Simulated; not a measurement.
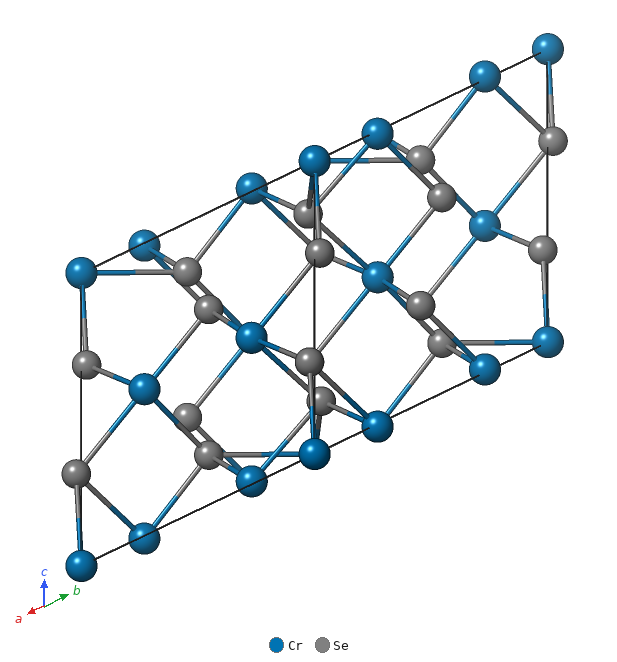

Ball-and-stick drawing of the structure, looking along [110]. The frame is the conventional unit cell; atoms at its boundary are shown with their periodic copies.

Cell constants: a = 11.682 Å, b = 7.247 Å, c = 8.502 Å, α = 90.00°, β = 132.31°, γ = 90.00°.

Bonding distances used: Cr–Se up to 3.17 Å (cut-off distances).

The composition is Cr5Se8.

Question: What lattice type does the structure have?

Answer: Base-centred monoclinic.

Question: How many neighbours does Cr have, and of what kind?

Answer: Six Se in a distorted octahedral arrangement at about 2.5 to 2.6 Å.

Question: How far does the bonding extend?

Answer: The bonds build a three-dimensional framework.

Origin of the cell: a structure listed in the Materials Project. Earlier steps of the study may have refined or changed the cell and positions. The program was used for an electronic-structure calculation on it.

Cost: the PBE single point behind this (13 atoms in its input) took 45 s on 8 threads of AMD EPYC 7R43 (Zen 3), with a peak memory of 2.2 GiB. The host was shared, and the program was a development build.
